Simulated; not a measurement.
## A series of single points on MgO

System: MgO (I4mm, 2 atoms in the cell).
Method: DFT PBE, scalar-relativistic, plane waves, PAW, no spin polarisation.

The 6 runs differ only in the geometry, by a shift of atoms along one path in a fixed cell. The shift s is measured from run 4: Mg1 moves along the Cartesian direction (0.00, −1.00, 0.00). The structure derives from an entry of the Crystallography Open Database.

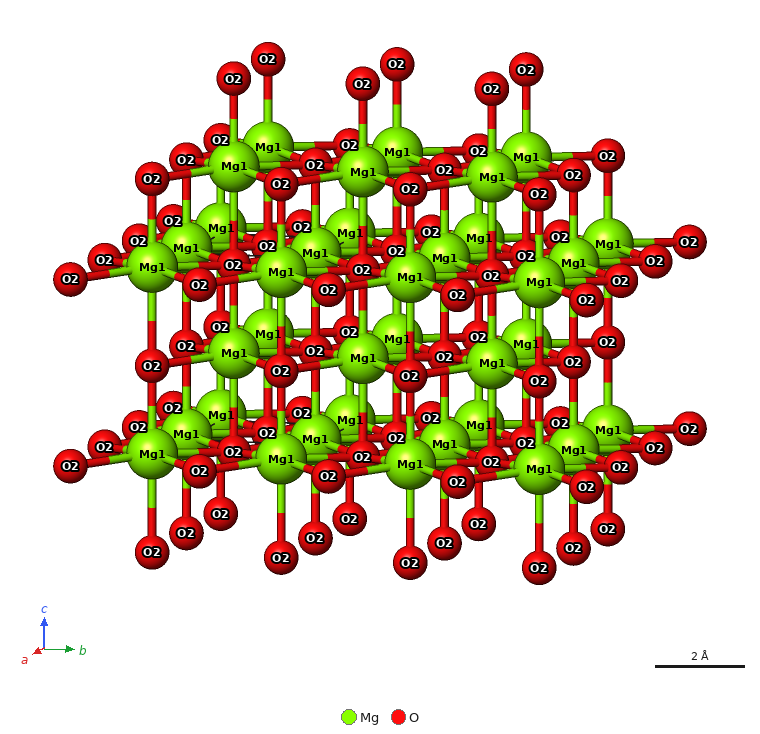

Figure 1. The structure of run 4 (ball-and-stick view of the cell 2 times as large as that of the calculation, set on its symmetry axes, repeated 2 × 3 × 2, seen slightly off an axis; bonded neighbours outside the cell are drawn too; atoms are numbered from 1 in the order of the input). An atom can appear more than once, as a periodic image.

**Input of run 4**
```yaml
crystal:
  lattice:
    - [0.0, 2.13515, 2.13515]
    - [2.13515, 0.0, 2.13515]
    - [2.13515, 2.13515, 0.0]
  atoms:
    - { symbol: Mg, position: [0.0292719481, -0.0292719481, 0.0292719481] }
    - { symbol: O, position: [0.5, 0.5, 0.5] }
basis:
  ecutwfc: 420
kpoints:
  mp_grid: { grid: [10, 10, 10] }
hamiltonian:
  xc: pbe
scf:
  occupations: { method: gaussian, width: 0.05 }
output:
  forces: true
  stress: true
  eigenvalues: true
```

Command:
```bash
dft run input.yaml --threads 1 --pin off --max-ram 2560MiB --backend cpu --events-out ev --progress --plain --runs-dir out
```

Run 2 differs from it as follows:
```diff
-    - { symbol: Mg, position: [0.0292719481, -0.0292719481, 0.0292719481] }
+    - { symbol: Mg, position: [0.0731798703, -0.0731798703, 0.0731798703] }
```

**Results, with one run withheld**

```tsv
run	shift s of Mg1 (Å)	free energy per atom, from the lowest run given (meV)	pressure (GPa)	gap on the mesh (eV)	force along the path (eV/Å)
1	−0.2500	243.72	12.71	4.34	3.709
2	−0.1875	?	?	?	?
3	−0.0625	40.06	1.40	4.35	1.066
4	0.0000	14.01	−0.36	4.35	0.623
5	0.0625	0.00	−1.36	4.35	0.286
6	0.3750	82.37	4.03	4.34	−1.676
```

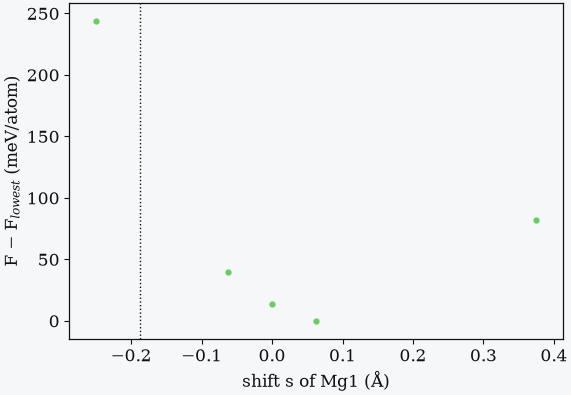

Figure 2. Free energy per atom of the runs given; the dotted line marks run 2.

Fit the runs given and predict run 2.

A cubic polynomial in the coordinate, fitted to the 5 runs given, misses them by at most 1.16 meV per atom. With x = s − 0.0250, it reads F = 6.2075 − 218.03 x + 1862.1 x² − 1764.3 x³ (meV per atom). At run 2 it gives 153.55 meV per atom, and the run itself gives 147.30. The slope of the fit gives a force −dF/ds of 2.497 eV/Å along the path (summed over the atoms that move), and the printed forces give 2.527 eV/Å. The fit has its minimum at s = 0.0894 Å.

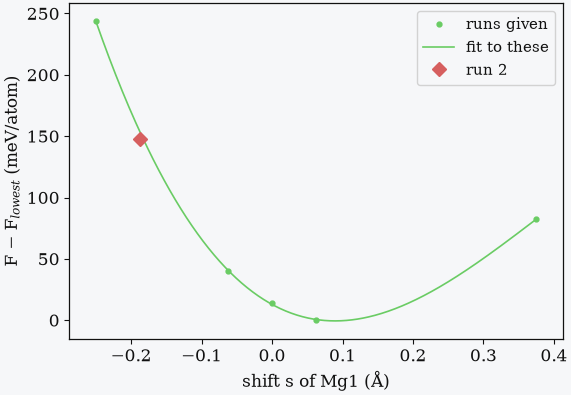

Figure 3. The fit and the withheld run.

**Output, shortened to warnings, some set-up lines, iterations and results (run 2)**
```
Basis set: ecut = 420 eV, 339 PW (Γ), exchange–correlation on 48×48×48 points (8 copies of the dense FFT grid, shifted against one another)
Symmetry: 8 space group operations
k-points: 102 of 1000 (time reversal used)
Initial density: superposition of atomic densities (neutral atoms: chi_scale 0, normalization atom), corrected by the library's trained network
[...]
SCF iter   1: F=—  HF=-2493.834278 eV  |F-HF|=—  |Δ(HF+E_count)|=         —  Δρ=1.08e-3  dr2=1.32e-4  ethr=1.77e-3  ⟨swp⟩=5.6  Hψ=7332  notcnv=0
SCF iter   2: F=—  HF=-2493.834316 eV  |F-HF|=—  |Δ(HF+E_count)|=   3.77e-5  Δρ=5.33e-4  dr2=2.67e-5  ethr=8.26e-7  ⟨swp⟩=2.4  Hψ=2843  notcnv=0
SCF iter   3: F=—  HF=-2493.834325 eV  |F-HF|=—  |Δ(HF+E_count)|=   9.10e-6  Δρ=1.07e-4  dr2=6.96e-7  ethr=1.67e-7  ⟨swp⟩=2.0  Hψ=1848  notcnv=0
SCF iter   4: F=-2493.834325 eV  HF=-2493.834325 eV  |F-HF|=8.99e-8  |Δ(HF+E_count)|=   3.34e-7  Δρ=3.48e-5  dr2=7.15e-8  ethr=4.35e-9  ⟨swp⟩=2.0  Hψ=1919  notcnv=0
SCF iter   5: F=-2493.834325 eV  HF=-2493.834325 eV  |F-HF|=7.73e-12  |Δ(HF+E_count)|=   1.16e-7  Δρ=3.31e-6  dr2=9.85e-10  ethr=4.47e-10  ⟨swp⟩=2.0  Hψ=2040  notcnv=0
SCF iter   6: F=-2493.834325 eV  HF=-2493.834325 eV  |F-HF|=2.91e-11  |Δ(HF+E_count)|=  4.73e-10  Δρ=5.64e-7  dr2=1.90e-11  ethr=6.15e-12  ⟨swp⟩=1.4  Hψ=3629  notcnv=0
SCF 1 converged in 6 iterations: F = -2493.834325 eV  dr2 = 1.90e-11
SCF converged after 6 iterations
Free energy (F): -2493.834325 eV
Harris-Foulkes:  -2493.834325 eV  (|F-HF|=2.91e-11)
Internal energy: -2493.834325 eV  (E = F + TS)
E sigma→0 (E₀):  -2493.834325 eV
Fermi energy:    9.717947 eV
--- Per-component energies (eV) ---
  E_band       = -300.551575
  E_kinetic    = 255.694175
  E_local      = -1648.397976  (includes V_loc(G=0)·N_el)
  E_nonlocal   = 142.958765
  E_hartree    = 573.139637
  E_xc         = -105.173812
  E_vxc        = -134.761659  (∫ρ·V_xc dr)
  E_paw        = -449.976422  (= ΣΔE_a)
  E_vpaw       = -62.326756  (= ΣTr[D̂ρ^β])
  E_aug_tail   = 0.002463  (compensation charges beyond the density's cutoff)
  E_ewald      = -1262.081155
  E_smearing   = -0.000000  (= −TS)
  E_closure    = 0.000000  (closes the sum)
  Σ components = -2493.834325   (vs F -2493.834325, Δ=0.00e0)
--- Forces (eV/Å), atoms counted from 1 ---
  atom   1  Mg     0.00000000    -2.52657547     0.00000000
  atom   2  O      0.00000000     2.52657428     0.00000000
  max |Σ_I F_I| component: 1.19e-6 eV/Å
--- Stress (GPa, compression-positive) ---
       -3.294405      -0.000000       0.000000
       -0.000000      29.746677       0.000000
        0.000000       0.000000      -3.294405
  P = ⅓ Tr σ = 7.7193 GPa (77.193 kbar)
```

Time and hardware: 6 timed runs behind this (PBE single point; inputs of 2 atoms) took 2 s of wall time each, on one thread of Arm Neoverse V2. The hosts were shared with other jobs. The program was a development build.
